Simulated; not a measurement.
**WN2: single-point calculation (part 1 of 2)**

- system: WN2 (slab, 15 atoms in the cell)
- method: DFT PBEsol, scalar-relativistic, plane waves, PAW, no spin polarisation

The structure derives from an entry of the Crystallography Open Database. It belongs to a series of runs on one base structure; here: (0 1 2) slab cut from the bulk. Figures and captions count atoms from 1; the log counts them from 0 in places.

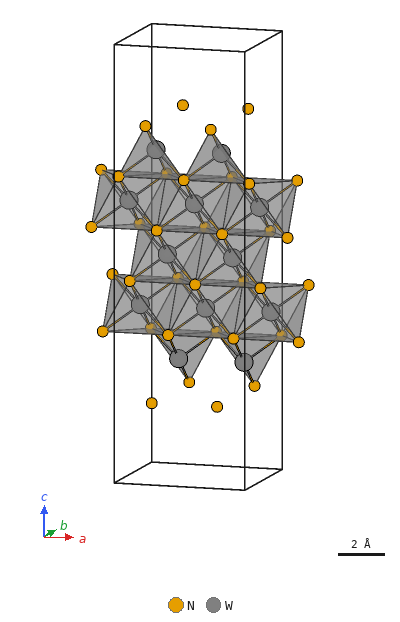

The structure (polyhedral view of the 2 × 1 repeat of the cell, with the vacuum cut short, seen slightly off an axis; polyhedra are completed across the faces of the cell). An atom can appear more than once, as a periodic image.

The input:
```yaml
crystal:
  lattice:
    - [2.9919865448, 0.0, 0.0]
    - [0.0, 5.4371901715, 0.0]
    - [0.0, 0.0, 27.444471986]
  atoms:
    - { symbol: "N", position: [0.5, 0.130376822, 0.273279078] }
    - { symbol: W, position: [0.5, 0.8485949956, 0.320955689] }
    - { symbol: "N", position: [0.0, 0.9789718175, 0.3628012335] }
    - { symbol: "N", position: [0.5, 0.5668131692, 0.3686323] }
    - { symbol: W, position: [0.0, 0.6971899911, 0.4104778445] }
    - { symbol: "N", position: [0.5, 0.8275668131, 0.452323389] }
    - { symbol: "N", position: [0.0, 0.4154081647, 0.4581544555] }
    - { symbol: W, position: [0.5, 0.5457849867, 0.5] }
    - { symbol: "N", position: [0.0, 0.6761618087, 0.5418455445] }
    - { symbol: "N", position: [0.5, 0.2640031603, 0.547676611] }
    - { symbol: W, position: [0.0, 0.3943799823, 0.5895221555] }
    - { symbol: "N", position: [0.5, 0.5247568042, 0.6313677] }
    - { symbol: "N", position: [0.0, 0.1125981559, 0.6371987665] }
    - { symbol: W, position: [0.5, 0.2429749778, 0.679044311] }
    - { symbol: "N", position: [0.5, 0.9611931514, 0.726720922] }
basis:
  ecutwfc: 420
kpoints:
  mp_grid: { grid: [12, 7, 1] }
hamiltonian:
  xc: pbesol
scf:
  occupations: { method: gaussian, width: 0.05 }
output:
  forces: true
  eigenvalues: true
  write_density: true
  write_potential: true
  elf: true
  volumetric_format: npy
efield:
  axis: 3
  dipole_correction: true
  ramp_width: 0.04
```

Run as:
```bash
dft run input.yaml --threads 4 --pin off --max-ram 9216MiB --backend cpu --events-out ev --progress --plain --runs-dir out
```

Log:
```
Engine: dft, aarch64-unknown-linux-gnu
Pseudopotentials: kind: paw
Pseudopotential: N, paw, valence charge 5, recommended cutoff 420 eV (normal), N.paw
Pseudopotential: W, paw, valence charge 14, recommended cutoff 420 eV (normal), W.paw
Functional definition: PBEsol
  exchange = pbesol_x
  correlation = pbesol_c
Crystal: 15 atoms, lattice volume = 446.467 Å³
Basis set: ecut = 420 eV, 8645 PW (Γ), exchange–correlation on 40×80×384 points (8 copies of the dense FFT grid, shifted against one another)
Bands: 75, of which v1, the nominal top of the filled ones, is band 60 counted from 1 (59 counted from 0)
Symmetry: 2 space group operations
k-points: 28 of 84 (time reversal used)
Non-local potential: N, projectors of the file, l = 0: 2, l = 1: 2, l = 2: 1
Non-local potential: W, projectors of the file, l = 0: 3, l = 1: 2, l = 2: 2, l = 3: 1
PAW form: soft (Blöchl's): semilocal exchange-correlation on the pseudo side does not see the compensation charge
PAW frozen core: N, regenerated for the run's functional, and the local potential with it (the file was generated under x = pbe(κ = 0.804, μ = 0.2195149727645171), c = pbe(β = 0.06672455060314922))
PAW frozen core: W, regenerated for the run's functional, and the local potential with it (the file was generated under x = pbe(κ = 0.804, μ = 0.2195149727645171), c = pbe(β = 0.06672455060314922))
PAW one-centre angular grid: N, 110 points (default); XC on 64 Gauss nodes
PAW one-centre angular grid: W, 590 points (default); XC on 64 Gauss nodes
Initial density: superposition of atomic densities (neutral atoms: chi_scale 0, normalization atom), corrected by the library's trained network
Initial wavefunctions: pseudopotential atomic-orbital guess
Functional: x = pbesol(κ = 0.804, μ = 0.12345679012345678), c = pbesol(β = 0.046)
SCF iter   1: F=—  HF=-55057.063359 eV  |F-HF|=—  |Δ(HF+E_count)|=         —  Δρ=1.80e-2  dr2=1.84e0  ethr=1.77e-3  p=0.000 e·Å  D=4.13e-14 V/Å  ΔV_dip=-0.00 eV  dr2_dipole=2.87e-9  V_vac-E_F(+/−)=6.73/6.73 eV  ⟨swp⟩=7.9  Hψ=10039  notcnv=0  defer=11
efield: sawtooth ramp at fractional position 0.9800 (placed from the atoms, in the widest stretch of the axis that holds none; the zero of the levels goes with the place), width 0.0400; the density the first Hamiltonian is built on has a dipole p = 0.000 e·Å; the dipole correction subtracts the counter field D = 4.13e-14 V/Å, which shifts the + side's vacuum level by -0.00 eV against the − side's; the planar-averaged density in the ramp window peaks in size at 1.5e-5 e/Å³
preconditioner: auto → LDOS  [metal: Δε(μ)=0.010 eV  Ē_g=7.855 eV  σ=0.050 eV  W_gap=0.12  n_scr=62 (ndim 8)  ℏωp=15.7 eV  f_vac=0.507  D(μ)=6.20/eV (n_scr^D=30)  β→1.0]
SCF iter   2: F=—  HF=-55057.305873 eV  |F-HF|=—  |Δ(HF+E_count)|=   2.43e-1  Δρ=2.34e-2  dr2=3.04e0  ethr=1.53e-3  p=0.000 e·Å  D=8.56e-6 V/Å  ΔV_dip=-0.00 eV  dr2_dipole=5.25e-5  V_vac-E_F(+/−)=6.81/6.81 eV  ⟨swp⟩=2.6  Hψ=3774  notcnv=0  defer=228
SCF iter   3: F=—  HF=-55056.820066 eV  |F-HF|=—  |Δ(HF+E_count)|=   4.86e-1  Δρ=6.11e-3  dr2=1.93e-1  ethr=1.53e-3  p=-0.000 e·Å  D=-1.16e-6 V/Å  ΔV_dip=0.00 eV  dr2_dipole=2.70e-6  V_vac-E_F(+/−)=6.82/6.82 eV  ⟨swp⟩=2.0  Hψ=3135  notcnv=0  defer=228
SCF iter   4: F=—  HF=-55056.800867 eV  |F-HF|=—  |Δ(HF+E_count)|=   1.92e-2  Δρ=2.34e-3  dr2=3.27e-2  ethr=1.61e-4  p=-0.000 e·Å  D=-1.35e-5 V/Å  ΔV_dip=0.00 eV  dr2_dipole=6.71e-7  V_vac-E_F(+/−)=6.85/6.85 eV  ⟨swp⟩=2.0  Hψ=3386  notcnv=0  defer=225
SCF iter   5: F=—  HF=-55056.799288 eV  |F-HF|=—  |Δ(HF+E_count)|=   1.58e-3  Δρ=1.32e-3  dr2=1.03e-2  ethr=2.72e-5  p=-0.000 e·Å  D=-2.71e-6 V/Å  ΔV_dip=0.00 eV  dr2_dipole=2.22e-6  V_vac-E_F(+/−)=6.85/6.85 eV  ⟨swp⟩=2.0  Hψ=3073  notcnv=0  defer=225
SCF iter   6: F=—  HF=-55056.798745 eV  |F-HF|=—  |Δ(HF+E_count)|=   5.43e-4  Δρ=4.43e-4  dr2=7.74e-4  ethr=8.57e-6  p=-0.000 e·Å  D=-3.27e-6 V/Å  ΔV_dip=0.00 eV  dr2_dipole=1.75e-7  V_vac-E_F(+/−)=6.85/6.85 eV  ⟨swp⟩=2.2  Hψ=2932  notcnv=0  defer=225
SCF iter   7: F=—  HF=-55056.799045 eV  |F-HF|=—  |Δ(HF+E_count)|=   3.00e-4  Δρ=1.36e-4  dr2=6.38e-5  ethr=6.45e-7  p=-0.000 e·Å  D=-1.68e-6 V/Å  ΔV_dip=0.00 eV  dr2_dipole=3.62e-7  V_vac-E_F(+/−)=6.85/6.85 eV  ⟨swp⟩=2.7  Hψ=3134  notcnv=0  defer=225
SCF iter   8: F=—  HF=-55056.798976 eV  |F-HF|=—  |Δ(HF+E_count)|=   6.90e-5  Δρ=6.01e-5  dr2=1.37e-5  ethr=5.32e-8  p=-0.000 e·Å  D=-1.04e-6 V/Å  ΔV_dip=0.00 eV  dr2_dipole=1.13e-8  V_vac-E_F(+/−)=6.85/6.85 eV  ⟨swp⟩=2.0  Hψ=2960  notcnv=0  defer=225
SCF iter   9: F=—  HF=-55056.798992 eV  |F-HF|=—  |Δ(HF+E_count)|=   1.56e-5  Δρ=3.23e-5  dr2=4.99e-6  ethr=1.14e-8  p=0.000 e·Å  D=1.27e-7 V/Å  ΔV_dip=-0.00 eV  dr2_dipole=9.53e-8  V_vac-E_F(+/−)=6.85/6.85 eV  ⟨swp⟩=2.1  Hψ=2774  notcnv=0  defer=225
SCF iter  10: F=—  HF=-55056.798994 eV  |F-HF|=—  |Δ(HF+E_count)|=   2.04e-6  Δρ=2.22e-5  dr2=2.48e-6  ethr=4.16e-9  p=-0.000 e·Å  D=-3.40e-7 V/Å  ΔV_dip=0.00 eV  dr2_dipole=8.49e-8  V_vac-E_F(+/−)=6.85/6.85 eV  ⟨swp⟩=2.1  Hψ=2955  notcnv=0  defer=225
SCF iter  11: F=—  HF=-55056.798995 eV  |F-HF|=—  |Δ(HF+E_count)|=   8.50e-7  Δρ=1.17e-5  dr2=4.56e-7  ethr=2.06e-9  p=-0.000 e·Å  D=-7.48e-8 V/Å  ΔV_dip=0.00 eV  dr2_dipole=8.51e-10  V_vac-E_F(+/−)=6.85/6.85 eV  ⟨swp⟩=2.1  Hψ=2610  notcnv=0  defer=225
SCF iter  12: F=—  HF=-55056.798995 eV  |F-HF|=—  |Δ(HF+E_count)|=   5.61e-7  Δρ=6.18e-6  dr2=1.26e-7  ethr=8.33e-11  p=0.000 e·Å  D=8.80e-9 V/Å  ΔV_dip=-0.00 eV  dr2_dipole=8.97e-10  V_vac-E_F(+/−)=6.85/6.85 eV  ⟨swp⟩=19.8  Hψ=19293  notcnv=0
SCF iter  13: F=-55056.798996 eV  HF=-55056.798995 eV  |F-HF|=8.62e-8  |Δ(HF+E_count)|=   2.24e-7  Δρ=2.29e-6  dr2=2.49e-8  ethr=8.33e-11  p=0.000 e·Å  D=4.88e-8 V/Å  ΔV_dip=-0.00 eV  dr2_dipole=4.33e-12  V_vac-E_F(+/−)=6.85/6.85 eV  ⟨swp⟩=10.8  Hψ=15162  notcnv=0
SCF 1 converged in 13 iterations: F = -55056.798996 eV  dr2 = 2.49e-8
  greatest PAW one-centre occupation: 1.000 electrons in one spin orbital (limit 2), on the W atom at site 7 (counted from 0), in its partial waves of l = 0
```

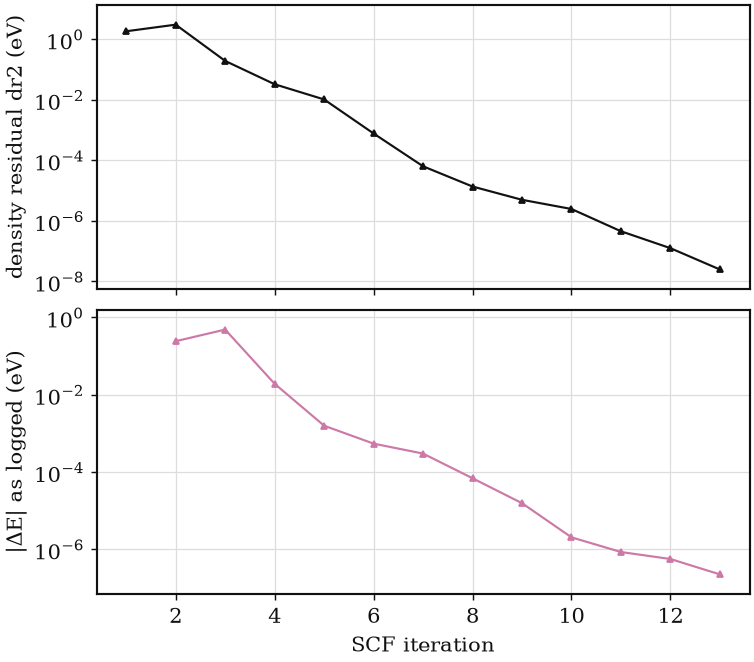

Convergence of the self-consistent field: density residual dr2 and size of the energy change against the SCF iteration. The residual falls almost steadily, with no more than small rises.

```
WARN: The output density's exchange-correlation potential varies sharply where the density is thin. Do not read a vacuum level from v_tot or v_xc, or from such a field of the output density. On a cell that repeats whose density bears no net charge and no dipole along the vacuum's axis use v_es (v_loc + v_h of the components); under efield.dipole_correction with no amplitude use v_es + v_field, which holds any external_charges[].barrier, or the levels of the report's work_function block, which leave it out; under a non-zero efield.amplitude the vacuum is tilted and has no level; on a cell that repeats and bears such a dipole with no correction it is tilted too, and efield.dipole_correction with no amplitude gives each side of its ramp a level where efield: is served; in a cell that repeats whose density bears a net charge (total_charge, or a fill off its count) it is curved and has none; of a slab under crystal.periodic whose density bears no net charge use v_es, which has a level on each side, short of where the two are joined; of another it falls or rises all the way out and has none; of a slab beside external_charges read slab_vacuum_level instead, which it has where they leave it neutral. The grid or the basis barely resolves most such structure, and the values can differ between equally converged runs; as a rule a tighter scf.convergence.dr2_threshold does not remove it. Where the density itself ripples (under the LDA too) a higher basis.ecutwfc lessens it. The files hold the spikes' plane waves up to the density's cutoff. Files: v_tot_of_output_density and the like, and their columns of v_z.tsv (output.write_potential); v_xc_of_output_density and the like, and their columns of v_comp_z.tsv (output.write_potential_components). Measured: with its Gaussian average of σ = 0.25 Å subtracted twice, the exchange-correlation potential is over 0.1 eV at 332 of the grid points where the equally averaged density (valence and model cores) is under 1e-3 e/Å³, and 0.265 eV at the most among them, at an averaged density of 3.0e-7 e/Å³. The input density's (outcome.potential() and, of a run that writes arrays, v_tot and v_xc) is over 0.1 eV, so measured, at 109 points of its own thin density, 0.131 eV at the most. See output.write_potential in the manual, Limitations
SCF converged after 13 iterations
Free energy (F): -55056.798996 eV
Harris-Foulkes:  -55056.798995 eV  (|F-HF|=8.62e-8)
Internal energy: -55056.788156 eV  (E = F + TS)
E sigma→0 (E₀):  -55056.793576 eV
Entropy (-TS):   -0.010840 eV (-0.723 meV/atom)
Fermi energy:    0.924752 eV
Dipole field:    D = -0.000002 V/Å  (p = -0.000005 e·Å, saw-weighted, corrected)
Work function:   Φ+ = 6.8498 eV   Φ− = 6.8497 eV
Levels:          The Fermi level and band energies are counted from a zero that moves with the ramp; work functions are not
--- Per-component energies (eV) ---
  E_band       = -2312.515045
  E_kinetic    = 3504.270190
  E_local      = -119482.112225  (includes V_loc(G=0)·N_el)
  E_nonlocal   = 471.618604
  E_hartree    = 57966.319922
  E_xc         = -1898.907872
  E_vxc        = -1922.643217  (∫ρ·V_xc dr)
  E_paw        = -43395.831457  (= ΣΔE_a)
  E_vpaw       = -816.265814  (= ΣTr[D̂ρ^β])
  E_aug_tail   = 0.000474  (compensation charges beyond the density's cutoff)
  E_efield     = 0.000000  (sawtooth field / dipole correction)
  E_vefield    = 0.000000  (∫n·V_field dr)
  E_ewald      = 47776.464259
  E_core_change = 1.389949  (= ΣΔE_core)
  E_smearing   = -0.010840  (= −TS)
  E_closure    = 0.000000  (closes the sum)
  Σ components = -55056.798996   (vs F -55056.798996, Δ=0.00e0)
```

Cost: the PBEsol single point behind this (15 atoms in its input) took 51 s on 4 threads of Arm Neoverse V1, with a peak memory of 1.4 GiB. The host was shared, so the time is rough. The program was a development build.
